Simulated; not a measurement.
**Geometry relaxation of RbO (part 1 of 2)**

RbO (Immm, 4 atoms in the cell), computed with DFT PBEsol, scalar-relativistic, plane waves, PAW, no spin polarisation.

The structure derives from an entry of the Crystallography Open Database.

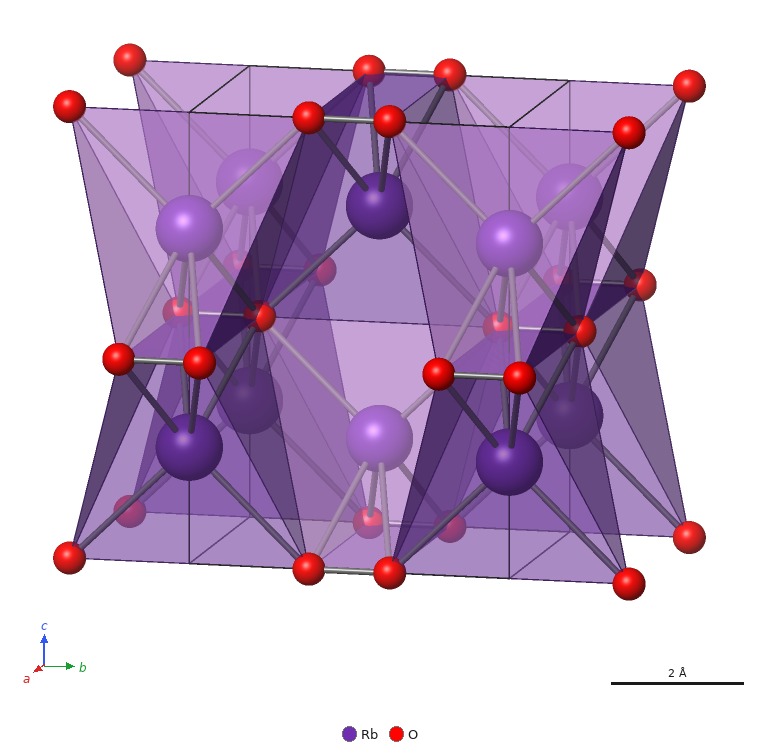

**Figure 1.** The structure as given in the input (polyhedral view of the cell 2 times as large as that of the calculation, set on its symmetry axes, seen slightly off an axis; polyhedra are completed across the faces of the cell).

Input:
```yaml
crystal:
  lattice:
    - [-1.9258608039, 2.5153609453, 3.507897187]
    - [1.9258608039, -2.5153609453, 3.507897187]
    - [1.9258608039, 2.5153609453, -3.507897187]
  atoms:
    - { symbol: Rb, position: [0.2579028353, 0.2579028353, 0.0] }
    - { symbol: Rb, position: [0.7420971647, 0.7420971647, 0.0] }
    - { symbol: O, position: [0.6261880075, 0.0, 0.6261880075] }
    - { symbol: O, position: [0.3738119925, 0.0, 0.3738119925] }
basis:
  ecutwfc: 520.0
kpoints:
  mp_grid: { grid: [8, 8, 8] }
hamiltonian:
  xc: pbesol
scf:
  occupations: { method: methfessel_paxton, width: 0.2 }
output:
  forces: true
  stress: true
  eigenvalues: true
relax:
  adjacent_minimum: "off"
  f_tol: 0.01
  max_steps: 30
```

Hardware: 1 thread of Arm Neoverse V1, 24 GiB of memory available, shared host.

Launched with:
```bash
dft run input.yaml --threads 1 --pin off --max-ram 2048MiB --backend cpu --events-out ev --progress --plain --runs-dir out
```

Output:
```
Warning: output.stress: scf.convergence.dr2_threshold = 1e-7 eV (the SCF's general default) is looser than the 4e-10 eV advised for a printed stress (1e-10 eV for each atom of the cell: 4). What an SCF threshold leaves in a stress goes as its square root, and in the free energy as the threshold itself, and one threshold admits the most on a small cell: of the crystals measured, under no hybrid functional and no lock of the moments, on runs that ended without the residual-converged pass, on stresses that held no estimate of that error, the worst erred by over 100 MPa in a component at 1e-7 eV an atom and by under 5 at 1e-10. Every solve of this run answers to scf.convergence.dr2_threshold, and the tensor of one is reported: a single SCF on the reported geometry and on this run's grids (its basis.xc_grid and basis.ecutrho_ratio typed), with scf.convergence.dr2_threshold at 4e-10 eV or tighter, prints it and tightens no other solve. Else set scf.convergence.dr2_threshold to 4e-10 eV or tighter. The threshold is an SCF's pass mark: one that does not reach it within its budget of iterations ends unconverged, or closes short of it on a stop that the run arms, and scf.convergence.dr2_threshold's page says what that costs each kind of run
Engine: dft, aarch64-unknown-linux-gnu
Pseudopotentials: kind: paw
Pseudopotential: Rb, paw, valence charge 9, recommended cutoff 420 eV (normal), Rb.paw
Pseudopotential: O, paw, valence charge 6, recommended cutoff 420 eV (normal), O.paw
Functional definition: PBEsol
  exchange = pbesol_x
  correlation = pbesol_c
Crystal: 4 atoms, lattice volume = 67.972 Å³
Basis set: ecut = 520 eV, 1823 PW (Γ), exchange–correlation on 72×72×72 points (8 copies of the dense FFT grid, shifted against one another)
Bands: 19, of which v1, the nominal top of the filled ones, is band 15 counted from 1 (14 counted from 0)
Symmetry: 8 space group operations
Space group: Immm (ITA 71), of the structure as read, at distance tolerance 4.1e-5 Å
k-points: 95 of 512
Non-local potential: Rb, projectors of the file, l = 0: 3, l = 1: 2, l = 2: 2
Non-local potential: O, projectors of the file, l = 0: 2, l = 1: 2, l = 2: 1
PAW form: soft (Blöchl's): semilocal exchange-correlation on the pseudo side does not see the compensation charge
PAW frozen core: Rb, regenerated for the run's functional, and the local potential with it (the file was generated under x = pbe(κ = 0.804, μ = 0.2195149727645171), c = pbe(β = 0.06672455060314922))
PAW frozen core: O, regenerated for the run's functional, and the local potential with it (the file was generated under x = pbe(κ = 0.804, μ = 0.2195149727645171), c = pbe(β = 0.06672455060314922))
PAW one-centre angular grid: Rb, 110 points (default); XC on 64 Gauss nodes
PAW one-centre angular grid: O, 110 points (default); XC on 64 Gauss nodes
Initial density: superposition of atomic densities (neutral atoms: chi_scale 0, normalization atom), corrected by the library's trained network
Initial wavefunctions: pseudopotential atomic-orbital guess
Functional: x = pbesol(κ = 0.804, μ = 0.12345679012345678), c = pbesol(β = 0.046)
SCF iter   1: F=—  HF=-7553.444484 eV  |F-HF|=—  |Δ(HF+E_count)|=         —  Δρ=1.42e-2  dr2=1.22e-1  ethr=1.77e-3  ⟨swp⟩=6.1  Hψ=10367  notcnv=0
preconditioner: auto → none  [insulator: Δε(μ)=0.910 eV  Ē_g=13.080 eV  σ=0.200 eV  W_gap=1.01  n_scr=14 (ndim 8)  ℏωp=22.1 eV  f_vac=0.051  D(μ)=-0.00/eV (n_scr^D=0)  ε∞_Penn≈3.8]
SCF iter   2: F=—  HF=-7553.434946 eV  |F-HF|=—  |Δ(HF+E_count)|=   9.54e-3  S|Δr|=    0.00e0  Δρ=9.92e-3  dr2=6.94e-2  ethr=4.06e-4  ⟨swp⟩=2.1  Hψ=4146  notcnv=0
SCF iter   3: F=—  HF=-7553.418582 eV  |F-HF|=—  |Δ(HF+E_count)|=   1.64e-2  S|Δr|=    0.00e0  Δρ=2.04e-3  dr2=2.32e-3  ethr=2.31e-4  ⟨swp⟩=2.0  Hψ=2543  notcnv=0
SCF iter   4: F=—  HF=-7553.420031 eV  |F-HF|=—  |Δ(HF+E_count)|=   1.45e-3  S|Δr|=    0.00e0  Δρ=3.34e-4  dr2=9.32e-5  ethr=7.72e-6  ⟨swp⟩=2.2  Hψ=2927  notcnv=0
SCF iter   5: F=—  HF=-7553.420090 eV  |F-HF|=—  |Δ(HF+E_count)|=   5.94e-5  S|Δr|=    0.00e0  Δρ=1.25e-4  dr2=7.17e-6  ethr=3.11e-7  ⟨swp⟩=2.0  Hψ=2923  notcnv=0
SCF iter   6: F=-7553.420100 eV  HF=-7553.420101 eV  |F-HF|=2.88e-7  |Δ(HF+E_count)|=   1.04e-5  S|Δr|=    0.00e0  Δρ=2.45e-5  dr2=3.64e-7  ethr=8.33e-9  ⟨swp⟩=8.7  Hψ=11157  notcnv=0
SCF 1 converged in 6 iterations: F = -7553.420100 eV  dr2 = 3.64e-7
  greatest PAW one-centre occupation: 0.973 electrons in one spin orbital (limit 2), on the Rb atom at site 1 (counted from 0), in its partial waves of l = 0
relax step   1: F+E_penalty+E_count = -7553.42010045 eV  Δ(F+E_penalty+E_count) = +0.000e0 eV  max|allowed force component| = 8.069e0 eV/Å  Δτ_max = 0.0000 Å  (6 SCF iters, dr2 threshold 2.50e-6 eV, accepted)
Initial density: handed on by an earlier stage of this run
Initial wavefunctions: those handed on with the density
iter 1 solved again at ethr=2.21e-4 eV; its pass at ethr=3.10e-3 eV (dr2=6.62e-2 eV) is discarded
SCF iter   1: F=—  HF=-7553.941364 eV  |F-HF|=—  |Δ(HF+E_count)|=         —  Δρ=1.65e-2  dr2=6.72e-2  ethr=2.21e-4  ⟨swp⟩=1.0  Hψ=8735  notcnv=0
preconditioner: auto → none  [insulator: Δε(μ)=1.713 eV  Ē_g=14.170 eV  σ=0.200 eV  W_gap=1.00  n_scr=14 (ndim 8)  ℏωp=23.0 eV  f_vac=0.071  D(μ)=-0.00/eV (n_scr^D=0)  ε∞_Penn≈3.6]
SCF iter   2: F=—  HF=-7553.923231 eV  |F-HF|=—  |Δ(HF+E_count)|=   1.81e-2  S|Δr|=    0.00e0  Δρ=7.26e-3  dr2=1.01e-2  ethr=2.21e-4  ⟨swp⟩=2.0  Hψ=3113  notcnv=0
SCF iter   3: F=—  HF=-7553.922632 eV  |F-HF|=—  |Δ(HF+E_count)|=   5.99e-4  S|Δr|=    0.00e0  Δρ=4.06e-3  dr2=3.67e-3  ethr=3.38e-5  ⟨swp⟩=2.0  Hψ=2481  notcnv=0
SCF iter   4: F=—  HF=-7553.922067 eV  |F-HF|=—  |Δ(HF+E_count)|=   5.65e-4  S|Δr|=    0.00e0  Δρ=1.25e-3  dr2=2.84e-4  ethr=1.22e-5  ⟨swp⟩=2.0  Hψ=2990  notcnv=0
SCF iter   5: F=—  HF=-7553.922068 eV  |F-HF|=—  |Δ(HF+E_count)|=   1.58e-6  S|Δr|=    0.00e0  Δρ=2.34e-4  dr2=5.90e-6  ethr=3.33e-7  ⟨swp⟩=5.5  Hψ=9502  notcnv=0
SCF iter   6: F=-7553.922072 eV  HF=-7553.922072 eV  |F-HF|=1.05e-7  |Δ(HF+E_count)|=   3.49e-6  S|Δr|=    0.00e0  Δρ=2.69e-5  dr2=9.34e-8  ethr=1.97e-8  ⟨swp⟩=6.0  Hψ=7213  notcnv=0
SCF 2 converged in 6 iterations: F = -7553.922072 eV  dr2 = 9.34e-8
relax step   2: F+E_penalty+E_count = -7553.92207195 eV  Δ(F+E_penalty+E_count) = -5.020e-1 eV  max|allowed force component| = 3.256e0 eV/Å  Δτ_max = 0.0458 Å  (6 SCF iters, dr2 threshold 1.00e-4 eV, accepted)
SCF iter   1: F=—  HF=-7554.067312 eV  |F-HF|=—  |Δ(HF+E_count)|=         —  Δρ=1.30e-2  dr2=3.44e-2  ethr=9.94e-4  ⟨swp⟩=3.8  Hψ=5711  notcnv=0
preconditioner: auto → none  [insulator: Δε(μ)=2.103 eV  Ē_g=13.904 eV  σ=0.200 eV  W_gap=1.00  n_scr=14 (ndim 8)  ℏωp=23.0 eV  f_vac=0.074  D(μ)=-0.00/eV (n_scr^D=0)  ε∞_Penn≈3.7]
SCF iter   2: F=—  HF=-7554.059164 eV  |F-HF|=—  |Δ(HF+E_count)|=   8.15e-3  S|Δr|=    0.00e0  Δρ=5.81e-3  dr2=5.88e-3  ethr=1.15e-4  ⟨swp⟩=2.0  Hψ=3752  notcnv=0
SCF iter   3: F=—  HF=-7554.058777 eV  |F-HF|=—  |Δ(HF+E_count)|=   3.87e-4  S|Δr|=    0.00e0  Δρ=3.19e-3  dr2=1.96e-3  ethr=1.96e-5  ⟨swp⟩=2.0  Hψ=2690  notcnv=0
SCF iter   4: F=—  HF=-7554.058493 eV  |F-HF|=—  |Δ(HF+E_count)|=   2.84e-4  S|Δr|=    0.00e0  Δρ=8.80e-4  dr2=1.08e-4  ethr=6.54e-6  ⟨swp⟩=2.0  Hψ=3008  notcnv=0
SCF iter   5: F=—  HF=-7554.058500 eV  |F-HF|=—  |Δ(HF+E_count)|=   6.54e-6  S|Δr|=    0.00e0  Δρ=1.49e-4  dr2=2.09e-6  ethr=3.33e-7  ⟨swp⟩=5.1  Hψ=9091  notcnv=0
SCF iter   6: F=-7554.058501 eV  HF=-7554.058501 eV  |F-HF|=4.28e-8  |Δ(HF+E_count)|=   1.34e-6  S|Δr|=    0.00e0  Δρ=2.05e-5  dr2=4.98e-8  ethr=6.97e-9  ⟨swp⟩=4.4  Hψ=6593  notcnv=0
SCF 3 converged in 6 iterations: F = -7554.058501 eV  dr2 = 4.98e-8
  greatest PAW one-centre occupation: 0.974 electrons in one spin orbital (limit 2), on the Rb atom at site 1 (counted from 0), in its partial waves of l = 0
relax step   3: F+E_penalty+E_count = -7554.05850132 eV  Δ(F+E_penalty+E_count) = -1.364e-1 eV  max|allowed force component| = 7.788e-1 eV/Å  Δτ_max = 0.0350 Å  (6 SCF iters, dr2 threshold 1.00e-4 eV, accepted)
SCF iter   1: F=—  HF=-7554.071970 eV  |F-HF|=—  |Δ(HF+E_count)|=         —  Δρ=4.91e-3  dr2=7.24e-3  ethr=4.40e-4  ⟨swp⟩=2.9  Hψ=5197  notcnv=0
preconditioner: auto → none  [insulator: Δε(μ)=2.322 eV  Ē_g=13.817 eV  σ=0.200 eV  W_gap=1.00  n_scr=14 (ndim 8)  ℏωp=23.0 eV  f_vac=0.076  D(μ)=-0.00/eV (n_scr^D=0)  ε∞_Penn≈3.8]
SCF iter   2: F=—  HF=-7554.069777 eV  |F-HF|=—  |Δ(HF+E_count)|=   2.19e-3  S|Δr|=    0.00e0  Δρ=2.21e-3  dr2=5.37e-4  ethr=2.41e-5  ⟨swp⟩=2.1  Hψ=3215  notcnv=0
SCF iter   3: F=—  HF=-7554.069776 eV  |F-HF|=—  |Δ(HF+E_count)|=   1.29e-6  S|Δr|=    0.00e0  Δρ=9.77e-4  dr2=1.28e-4  ethr=1.79e-6  ⟨swp⟩=2.0  Hψ=2325  notcnv=0
SCF iter   4: F=—  HF=-7554.069784 eV  |F-HF|=—  |Δ(HF+E_count)|=   7.82e-6  S|Δr|=    0.00e0  Δρ=3.64e-4  dr2=5.77e-5  ethr=4.25e-7  ⟨swp⟩=2.0  Hψ=3040  notcnv=0
SCF iter   5: F=-7554.069771 eV  HF=-7554.069771 eV  |F-HF|=1.18e-7  |Δ(HF+E_count)|=   1.25e-5  S|Δr|=    0.00e0  Δρ=5.26e-5  dr2=3.42e-7  ethr=1.26e-7  ⟨swp⟩=7.9  Hψ=9031  notcnv=0
SCF 4 converged in 5 iterations: F = -7554.069771 eV  dr2 = 3.42e-7
relax step   4: F+E_penalty+E_count = -7554.06977148 eV  Δ(F+E_penalty+E_count) = -1.127e-2 eV  max|allowed force component| = 1.183e-1 eV/Å  Δτ_max = 0.0183 Å  (5 SCF iters, dr2 threshold 3.79e-5 eV, accepted)
SCF iter   1: F=—  HF=-7554.070295 eV  |F-HF|=—  |Δ(HF+E_count)|=         —  Δρ=8.75e-4  dr2=1.89e-4  ethr=1.73e-5  ⟨swp⟩=2.0  Hψ=4142  notcnv=0
preconditioner: auto → none  [insulator: Δε(μ)=2.342 eV  Ē_g=13.794 eV  σ=0.200 eV  W_gap=1.00  n_scr=14 (ndim 8)  ℏωp=23.0 eV  f_vac=0.076  D(μ)=-0.00/eV (n_scr^D=0)  ε∞_Penn≈3.8]
SCF iter   2: F=—  HF=-7554.070267 eV  |F-HF|=—  |Δ(HF+E_count)|=   2.81e-5  S|Δr|=    0.00e0  Δρ=3.95e-4  dr2=4.66e-5  ethr=6.31e-7  ⟨swp⟩=2.6  Hψ=3670  notcnv=0
SCF iter   3: F=—  HF=-7554.070260 eV  |F-HF|=—  |Δ(HF+E_count)|=   7.79e-6  S|Δr|=    0.00e0  Δρ=2.37e-4  dr2=8.60e-6  ethr=1.55e-7  ⟨swp⟩=2.0  Hψ=3019  notcnv=0
SCF iter   4: F=—  HF=-7554.070259 eV  |F-HF|=—  |Δ(HF+E_count)|=   6.33e-7  S|Δr|=    0.00e0  Δρ=1.01e-4  dr2=1.49e-6  ethr=2.87e-8  ⟨swp⟩=2.0  Hψ=2160  notcnv=0
SCF iter   5: F=-7554.070259 eV  HF=-7554.070259 eV  |F-HF|=2.28e-9  |Δ(HF+E_count)|=   8.51e-8  S|Δr|=    0.00e0  Δρ=2.30e-5  dr2=6.00e-8  ethr=2.91e-9  ⟨swp⟩=6.0  Hψ=8015  notcnv=0
SCF 5 converged in 5 iterations: F = -7554.070259 eV  dr2 = 6.00e-8
relax step   5: F+E_penalty+E_count = -7554.07025886 eV  Δ(F+E_penalty+E_count) = -4.874e-4 eV  max|allowed force component| = 3.396e-4 eV/Å  Δτ_max = 0.0057 Å  (5 SCF iters, dr2 threshold 8.74e-7 eV, accepted)
iter 1 solved again at ethr=2.00e-10 eV; its pass at ethr=3.10e-3 eV (dr2=6.01e-8 eV) is discarded
SCF iter   1: F=—  HF=-7554.070258 eV  |F-HF|=—  |Δ(HF+E_count)|=         —  Δρ=2.30e-5  dr2=6.01e-8  ethr=2.00e-10  ⟨swp⟩=1.0  Hψ=5890  notcnv=0
preconditioner: auto → none  [insulator: Δε(μ)=2.350 eV  Ē_g=13.797 eV  σ=0.200 eV  W_gap=1.00  n_scr=14 (ndim 8)  ℏωp=23.0 eV  f_vac=0.076  D(μ)=-0.00/eV (n_scr^D=0)  ε∞_Penn≈3.8]
SCF iter   2: F=-7554.070259 eV  HF=-7554.070259 eV  |F-HF|=2.02e-9  |Δ(HF+E_count)|=   6.91e-7  S|Δr|=    0.00e0  Δρ=1.11e-5  dr2=1.30e-8  ethr=2.00e-10  ⟨swp⟩=4.0  Hψ=6080  notcnv=0
SCF 6 converged in 2 iterations: F = -7554.070259 eV  dr2 = 1.30e-8
relax step   6: F+E_penalty+E_count = -7554.07025887 eV  Δ(F+E_penalty+E_count) = -6.879e-9 eV  max|allowed force component| = 4.361e-4 eV/Å  Δτ_max = 0.0000 Å  (2 SCF iters, accepted)
```

Run time: the PBEsol relaxation behind this (4 atoms in its input) took 46 s on one thread of Arm Neoverse V1. The machine was shared, so the time is rough. The program was a development build.
